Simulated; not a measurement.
# NbH₂: band-structure calculation

- system: NbH₂ (3 atoms in the cell)
- method: DFT, LDA, all-electron LAPW, scalar-relativistic, no spin polarisation

The structure derives from an entry of the Crystallography Open Database. It belongs to a series of runs on one base structure; here: equal xy, yz and zx shear strains of -1 %. Figures and captions count atoms from 1; the log counts them from 0 in places.

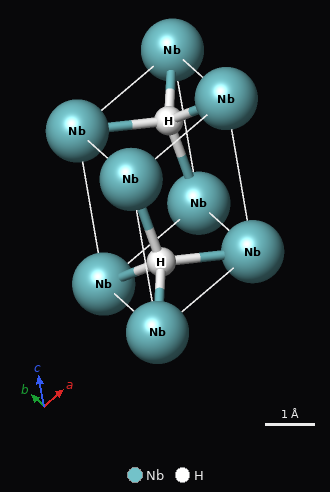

The structure as given in the input (ball-and-stick view of the cell of the calculation, seen slightly off an axis). An atom can appear more than once, as a periodic image.

**The input**
```yaml
crystal:
  lattice:
    - [-0.022815, 2.2700925, 2.2700925]
    - [2.2700925, -0.022815, 2.2700925]
    - [2.2700925, 2.2700925, -0.022815]
  atoms:
    - { symbol: Nb, position: [0.0, 0.0, 0.0] }
    - { symbol: H, position: [0.25, 0.25, 0.25] }
    - { symbol: H, position: [0.75, 0.75, 0.75] }
kpoints:
  mp_grid: { grid: [15, 15, 15] }
  band_path:
    path:
      - [0.0, 0.0, 0.0]
      - [0.5, 0.5, 0.5]
      - [0.2525443832, 0.5, 0.7474556168]
      - [-0.2525443832, 0.2525443832, 0.5]
      - [0.0, 0.0, 0.5]
      - [0.0, 0.0, 0.0]
      - [-0.3762721916, 0.0, 0.3762721916]
      - [0.0, 0.3762721916, 0.6237278084]
      - [0.0, 0.5, 0.5]
    npoints: 5
scf:
  occupations: { method: fermi_dirac, width: 0.03 }
hamiltonian:
  xc: lda
  pseudopotentials: { kind: all_electron, lapw: { basis_error: 0.001 } }
output:
  forces: true
  stress: true
  eigenvalues: true
```

Launch command:
```bash
dft run input.yaml --threads 1 --pin off --max-ram 4096MiB --backend cpu --events-out ev --progress --plain --runs-dir out
```

**Output**
```
LAPW: plane waves up to 8.531 Å⁻¹, error target 1.0e-3 eV per atom; small_component_spin mean_spin; H in spheres of 0.673 Å, 1 of its electrons in bands, Dirac shells []; Nb in spheres of 1.283 Å, 31 of its electrons in bands, Dirac shells [] (how accurate: hamiltonian.pseudopotentials.lapw.basis_error, Limitations)
Engine: dft, x86_64-unknown-linux-gnu
Pseudopotentials: kind: all_electron
Pseudopotential: Nb, LAPW, valence charge 31, lapw/all_electron/scalar/gaussian/Nb, Koelling and Harmon's equation, gaussian nucleus
Pseudopotential: H, LAPW, valence charge 1, lapw/all_electron/scalar/gaussian/H, Koelling and Harmon's equation, gaussian nucleus
Functional definition: SPW92
  exchange = slater_x
  correlation = pw_c
Crystal: 3 atoms, lattice volume = 23.750 Å³
Basis set: ecut = 277.29980674078973 eV, 259 PW (Γ), exchange–correlation at level 2
Bands: 21, of which v1, the nominal top of the filled ones, is band 17 counted from 1 (16 counted from 0)
Symmetry: 12 space group operations
Space group: R-3m (ITA 166), of the structure as read, at distance tolerance 2.9e-5 Å
k-points: 344 of 3375
Non-local potential: Nb, projectors of the file, none
Non-local potential: H, projectors of the file, none
Initial density: superposition of atomic densities (chi_scale 0.1, normalization cell, long waves kept (reshape's long-wave potential 0.00 eV rms))
Initial wavefunctions: plane waves of lowest kinetic energy (no species holds an atomic orbital)
Functional: x = slater, c = lda
iter 1 solved again at ethr=6.26e-3 eV; its pass at ethr=1.00e-1 eV (dr2=2.07e0 eV) is discarded
SCF iter   1: F=—  HF=-103869.814433 eV  |F-HF|=—  |Δ(HF+E_count)|=         —  Δρ=9.40e-2  dr2=2.07e0  ethr=6.26e-3  ⟨swp⟩=2.0  Hψ=48018  notcnv=0
preconditioner: auto → Kerker (q_TF=auto, 2.882 Å⁻¹)  [metal: Δε(μ)=0.046 eV  Ē_g=9.535 eV  σ=0.030 eV  W_gap=0.36  n_scr=14 (ndim 8)  ℏωp=20.2 eV  f_vac=0.000  D(μ)=0.87/eV (n_scr^D=8)]
SCF iter   2: F=—  HF=-103868.595843 eV  |F-HF|=—  |Δ(HF+E_count)|=    1.22e0  Δρ=4.46e-2  dr2=5.08e-1  ethr=6.26e-3  ⟨swp⟩=2.4  Hψ=20004  notcnv=0
SCF iter   3: F=—  HF=-103868.433101 eV  |F-HF|=—  |Δ(HF+E_count)|=   1.63e-1  Δρ=2.05e-2  dr2=1.20e-1  ethr=1.54e-3  ⟨swp⟩=2.2  Hψ=21793  notcnv=0
iter 4 solved again at ethr=2.18e-5 eV; its pass at ethr=3.63e-4 eV (dr2=7.19e-3 eV) is discarded
SCF iter   4: F=—  HF=-103868.414295 eV  |F-HF|=—  |Δ(HF+E_count)|=   1.88e-2  Δρ=5.03e-3  dr2=7.20e-3  ethr=2.18e-5  ⟨swp⟩=2.0  Hψ=36584  notcnv=0
SCF iter   5: F=—  HF=-103868.413439 eV  |F-HF|=—  |Δ(HF+E_count)|=   8.57e-4  Δρ=1.48e-3  dr2=5.39e-4  ethr=2.18e-5  ⟨swp⟩=2.0  Hψ=20913  notcnv=0
SCF iter   6: F=—  HF=-103868.413399 eV  |F-HF|=—  |Δ(HF+E_count)|=   3.91e-5  Δρ=5.71e-4  dr2=8.77e-5  ethr=1.63e-6  ⟨swp⟩=2.0  Hψ=20884  notcnv=0
SCF iter   7: F=—  HF=-103868.413387 eV  |F-HF|=—  |Δ(HF+E_count)|=   1.29e-5  Δρ=9.43e-5  dr2=2.56e-6  ethr=2.66e-7  ⟨swp⟩=2.0  Hψ=20884  notcnv=0
SCF iter   8: F=—  HF=-103868.413386 eV  |F-HF|=—  |Δ(HF+E_count)|=   5.91e-7  Δρ=2.81e-5  dr2=1.95e-7  ethr=7.75e-9  ⟨swp⟩=3.0  Hψ=21572  notcnv=0
SCF iter   9: F=-103868.413386 eV  HF=-103868.413386 eV  |F-HF|=1.19e-9  |Δ(HF+E_count)|=   9.24e-8  Δρ=3.89e-6  dr2=2.82e-9  ethr=5.90e-10  ⟨swp⟩=2.0  Hψ=20883  notcnv=0
SCF 1 converged in 9 iterations: F = -103868.413386 eV  dr2 = 2.82e-9
```

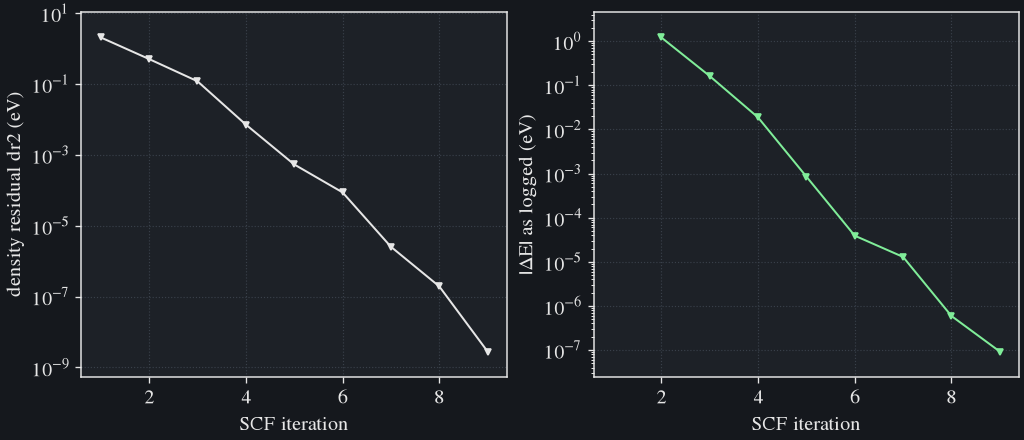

Convergence of the self-consistent field: density residual dr2 and size of the energy change against the SCF iteration. The residual falls at every step.

```
NSCF: frozen V_eff on 41 k-points
SCF converged after 9 iterations
Free energy (F): -103868.413386 eV
Harris-Foulkes:  -103868.413386 eV  (|F-HF|=1.19e-9)
Internal energy: -103868.410454 eV  (E = F + TS)
E sigma→0 (E₀):  -103868.411920 eV
Entropy (-TS):   -0.002932 eV (-0.977 meV/atom)
Fermi energy:    16.520823 eV
--- Per-component energies (eV) ---
  E_band       = -4645.205411
  E_kinetic    = 107422.290698
  E_xc         = -3148.785989
  E_electrostatic = -208141.915163  (all electrons and nuclei)
  E_smearing   = -0.002932  (= −TS)
  E_closure    = 0.000000  (closes the sum)
  E_atoms      = -103849.164357  (free atoms, spherical and without spin; not in F)
  Σ components = -103868.413386   (vs F -103868.413386, Δ=0.00e0)
  Basis errors (estimates in eV, not in F): energy 4.8e-4 per atom: plane waves 4.4e-4 (2.8e-4 summed), levels above the bands 1.5e-124, relativity 4.0e-9, radial functions 4.1e-5, core shells 2.3e-12; eigenvalues (radial functions only) 8.7e-6; not estimated: angular momenta, meshes, grids; target (lapw.basis_error) 1.0e-3; muffin-tin radii H 0.673 Å, Nb 1.283 Å
--- Forces (eV/Å), atoms counted from 1 ---
  atom   1  Nb     0.00000000    -0.00000000    -0.00000000
  atom   2  H      0.04630401     0.04630401     0.04630401
  atom   3  H     -0.04630401    -0.04630401    -0.04630401
  max |Σ_I F_I| component: 1.39e-17 eV/Å
--- Stress (GPa, compression-positive) ---
       -8.125184       1.321153       1.321153
        1.321153      -8.125184       1.321153
        1.321153       1.321153      -8.125184
  P = ⅓ Tr σ = -8.1252 GPa (-81.252 kbar)
--- Band table (eV; the first three rows and the last of 344) ---
  k-point 0: bands = ["-417.9089", "-326.5274", "-326.5274", "-326.5237", "-176.7801", "-176.7801", "-176.7776", "-176.7709", "-176.7709", "-38.7199", "-14.5545", "-14.5545", "-14.5318", "5.8902", "15.0933", "15.0933", "15.2611", "15.5143", "17.7743", "17.7743", "28.9457"]
  k-point 1: bands = ["-417.9089", "-326.5274", "-326.5274", "-326.5237", "-176.7801", "-176.7801", "-176.7776", "-176.7709", "-176.7709", "-38.7163", "-14.5840", "-14.5580", "-14.5373", "6.0115", "14.0013", "15.1523", "15.3043", "16.7726", "17.7222", "17.7275", "27.7609"]
  k-point 2: bands = ["-417.9089", "-326.5274", "-326.5274", "-326.5237", "-176.7801", "-176.7801", "-176.7776", "-176.7709", "-176.7709", "-38.7060", "-14.6705", "-14.5680", "-14.5491", "6.3575", "12.9043", "15.3019", "15.4639", "17.6151", "17.6215", "18.3029", "26.4698"]
  k-point 343: bands = ["-417.9089", "-326.5274", "-326.5274", "-326.5237", "-176.7801", "-176.7801", "-176.7776", "-176.7709", "-176.7709", "-38.6270", "-15.2358", "-14.6706", "-14.6529", "8.2792", "11.6624", "15.1139", "15.3683", "19.1071", "19.3066", "22.0016", "22.6658"]
```

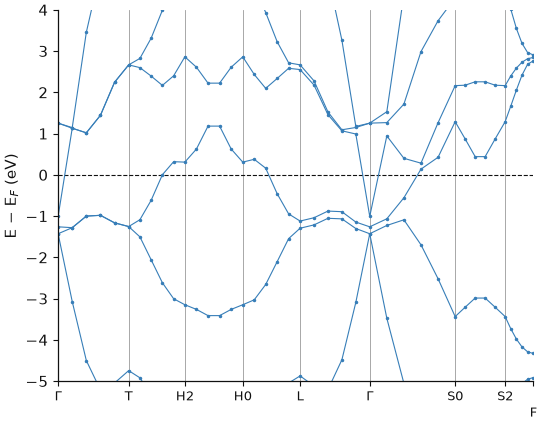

Band structure along Γ–T–H2–H0–L–Γ–S0–S2–F, with energies from the Fermi level. Bands cross the Fermi level: a metal at this level of theory.

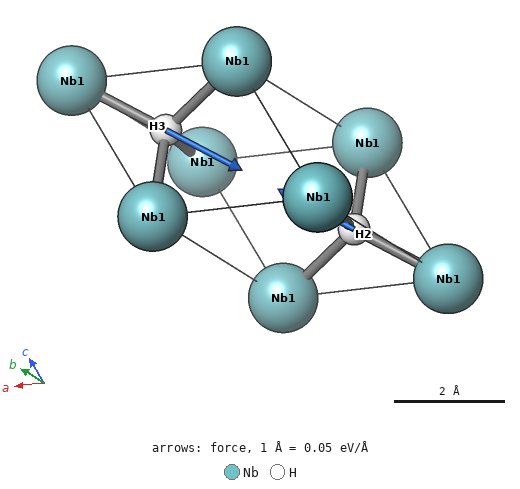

Forces on the atoms as blue arrows (ball-and-stick view of the cell of the calculation, seen at an oblique angle; atoms are numbered from 1 in the order of the input). The largest act on H2, H3 (0.08 eV/Å). The geometry is not a stationary point of this energy.

**Summary**

| quantity | value |
| --- | --- |
| outcome | converged |
| space group (tolerance 0.01 Å) | R-3m (166) |
| electrons in bands | 33 |
| free energy | −103868.4134 eV |
| Fermi energy | 16.521 eV |
| pressure | −8.13 GPa |
| electronic character | metal |
| largest force (length of the vector) | 0.080 eV/Å |
| hardware | 1 thread of Intel Xeon (Granite Rapids), 32 GiB of memory available, shared host |
| wall time | 24 s |
| peak memory | 0.76 GiB |

**Remarks**

The cell is under a tension of 8.1 GPa at this level, so it is not at its volume of zero pressure.
